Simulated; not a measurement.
System: Bi$_{2}$Te$_{3}$, space group R-3m, 5 atoms in the primitive cell.

Space group R-3m:H (No. 166). a = 4.386 Å, b = 4.386 Å, c = 30.497 Å, α = 90.00°, β = 90.00°, γ = 120.00°
```tsv
atom	site	symmetry	x	y	z
Bi	6c	3m	0.6667	0.3333	0.9333
Te	6c	3m	0.0000	0.0000	0.7905
Te	3a	-3m	0.0000	0.0000	0.0000
```

Level of theory: PBE, built-in PAW, spin-orbit coupling, no magnetisation, 7×7×7 k mesh, 420 eV cutoff, Fermi-Dirac smearing of 0.05 eV.

Predict the main features of the band structure. The path is Γ–L–B1|B–Z–Γ–X|Q–F–P1–Z|L–P.

The bands leave a gap. The gap along this path is 0.14 eV and direct: both edges lie between P1 and Z. At Z the lowest conduction band lies only 0.08 eV higher. The top valence band spans 1.4 eV and the lowest conduction band 1.8 eV. The direct gaps are 0.71 eV at Γ, 1.78 eV at P and 0.60 eV at L.

In reduced coordinates of the cell that was run, L is (0.5, 0, 0), B1 is (0.5, 0.177, −0.177), B is (0.823, 0.5, 0.177), Z is (0.5, 0.5, 0.5), X is (0.339, 0, −0.339), Q is (0.661, 0.339, 0), F is (0.5, 0.5, 0), P1 is (0.661, 0.661, 0.177) and P is (0.823, 0.339, 0.339).

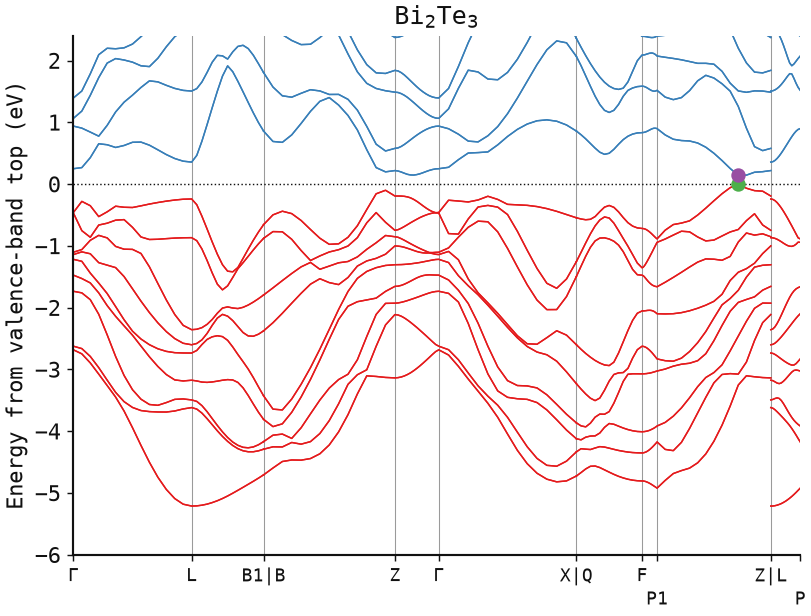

Band structure. Energies are counted from the top of the valence band.

The PBE band structure with spin-orbit coupling behind this (5 atoms in its input) took 5.7 min on 2 threads of Arm Neoverse V1, with a peak memory of 2.4 GiB. The command was `dft run input.yaml --threads 2 --pin off --max-ram 5632MiB --backend cpu --events-out ev --progress --plain --runs-dir out`. The host was shared with other jobs. The program was a development build.
